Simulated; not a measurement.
# LiZn$_{8}$O$_{8}$ (cell with a defect): what the fields show

```xyz
17
Lattice="-3.2533 -5.6349 0.0000 4.8800 -2.8174 0.0000 0.0000 0.0000 5.2073" Properties=species:S:1:pos:R:3 pbc="T T T"
Zn   -0.0749   -3.7138    0.0375
Zn    1.6432   -4.7057    2.4757
O    -0.0125   -3.7498    1.9960
O     1.5014   -4.6239    4.4494
Zn    3.1086   -3.8141    5.1041
Zn   -0.0597   -1.9408    2.7122
O     3.2836   -3.6855    1.9158
O    -0.0252   -1.8206    4.6677
Zn    1.7209   -0.9940    5.1727
Zn    3.0929   -1.7861    2.6334
O     1.4788   -0.8542    1.9715
O     3.3070   -1.9098    4.5852
Zn    1.6037   -6.4207    5.1041
Zn   -1.6028   -4.6135    2.7122
O     1.5799   -6.6364    1.9158
O    -1.6896   -4.7034    4.6677
Li    4.8329   -2.7907    1.2193
```

PAW files of the earlier set (soft_1); the program warned that a starting moment wasn't kept; spin-polarised, but the moments vanished.

Theory: DFT PBEsol, scalar-relativistic, plane waves, PAW.

Core electrons are frozen (PAW), and the valence fields are smoothed inside the atomic spheres.

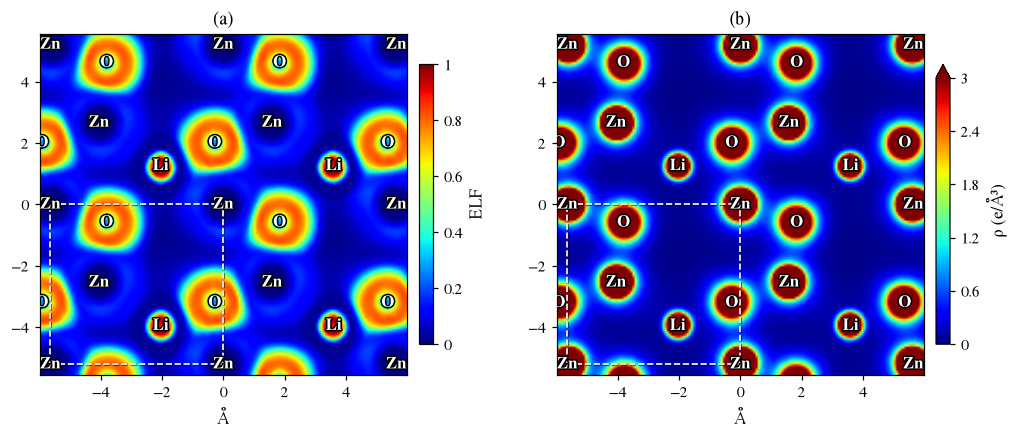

Figure 1. (a) ELF; (b) valence electron density on the (100) plane of the calculation cell.

**What does the map show?**

The section cuts through Zn, O and Li sites.
Zn–O (1.92 Å): ρ is about 0.69 e/Å³ halfway; the ELF peaks at about 0.85 in the valence shell of O, 0.6 Å from its nucleus, and is about 0.25 at the midpoint: no localised pair shows between them.
Li–O (1.92 Å): ρ is about 0.41 e/Å³ halfway; the ELF peaks at about 0.80 in the valence shell of O, 0.6 Å from its nucleus, and falls to about 0.05 next to Li: a largely ionic contact.
Zn–O (1.98 Å): ρ is about 0.6 e/Å³ halfway; the ELF peaks at about 0.85 in the valence shell of O, 0.6 Å from its nucleus, and is about 0.25 at the midpoint (no localised pair shows between them).
Zn–O (2.03 Å): the density is about 0.54 e/Å³ at the midpoint; the ELF peaks at about 0.85 in the valence shell of O, 0.6 Å from its nucleus, and is about 0.20 at the midpoint: no shared electron pair shows on this line.
Between the atoms the lowest density in this plane is 0.02 e/Å³.
The features right at Li lie inside the PAW spheres, where the map follows smoothed inner orbitals and isn't to be read closely.

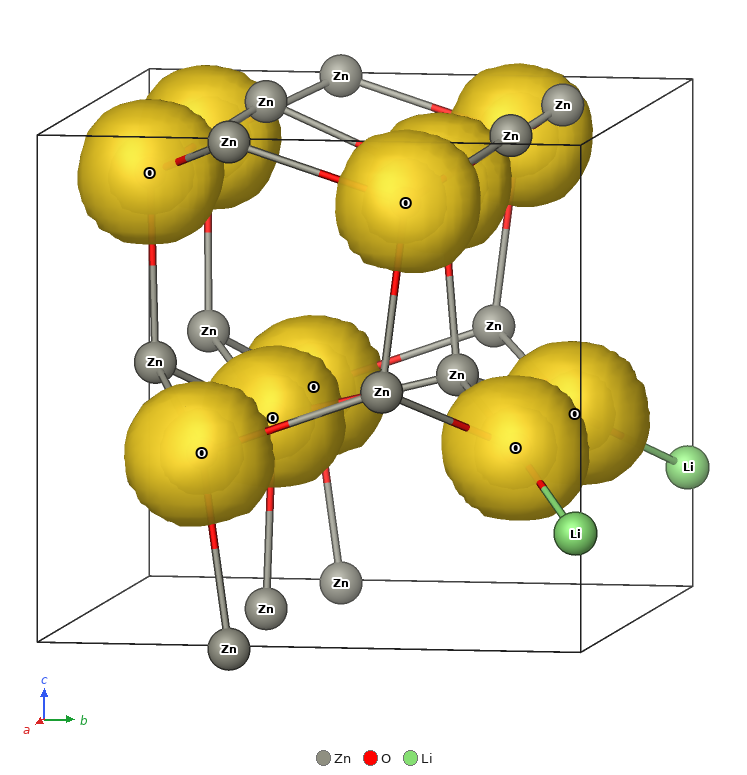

Figure 2. Isosurface of the ELF at 0.75 (yellow), seen slightly off an axis. Only the valence region is drawn (cores and ρ < 0.01 e/Å³ removed). Sticks mark near contacts.

**Where are the electrons localised?**

The surface consists of eight regions wrapped around O (the valence shell of each), counted in one cell of 17 atoms. Regions shared between cells count once.

Timing: a run of the PBEsol relaxation behind this (17 atoms in its input) needed 1.9 min of wall time on 2 threads of Arm Neoverse V2, with a peak memory of 0.64 GiB. Command: `dft run input.yaml --threads 2 --pin off --max-ram 5120MiB --backend cpu --events-out ev --progress --plain --runs-dir out`. The host was shared with other jobs. The program was a development build.
